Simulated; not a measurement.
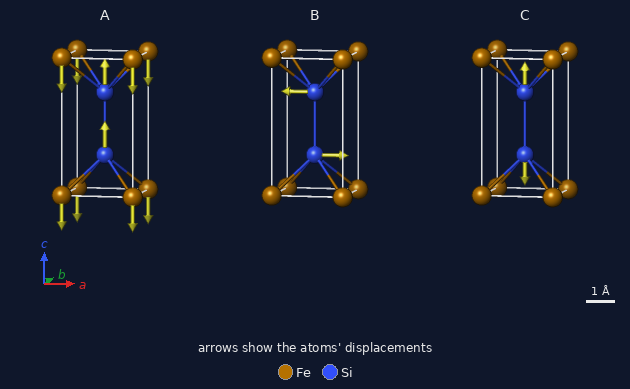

Three optical modes of solid FeSi$_{2}$ relaxed at 3 GPa at the zone centre, in no order (one member of each degenerate set). Displacements are drawn as yellow arrows; their common scale and sign are arbitrary. The picture is a ball-and-stick view of the cell of the calculation, seen slightly off an axis.

Method: DFT PBEsol, scalar-relativistic, plane waves, PAW. Set-up: plane-wave cutoff 420 eV; k-point mesh 16 × 16 × 8; occupations fermi dirac; smearing width 0.15 eV; target pressure 3 GPa; no spin polarisation.

The frequencies depend somewhat on the k-mesh and the smearing.

> Order them from the lowest to the highest frequency (imaginary ones first).

B (233 cm⁻¹), A (371 cm⁻¹), C (565 cm⁻¹). B, E_g: The Fe atoms stay at rest; all motion is along a; atoms of one kind move against one another, with no net shift of their sublattice. A, A₂u: The Fe sublattice moves against the Si sublattice, along c; the kinetic energy is shared as Fe 50 %, Si 50 %. C, A₁g: The Fe atoms stay at rest; all motion is along c; atoms of one kind move against one another, with no net shift of their sublattice; it stretches short Si–Si bonds (2.32 Å). The crystal is metallic in this run.

Limits of the set-up: an element that often carries a moment was run without spin polarisation.

Run time: the PBEsol phonon run behind this took 3.3 min of wall time on one thread of Arm Neoverse N1, with a peak memory of 1 GiB. Launch command: `dft run input.yaml --threads 1 --pin off --max-ram 3072MiB --backend cpu --events-out ev --progress --plain --runs-dir out`. The host was shared, and the program was a development build.
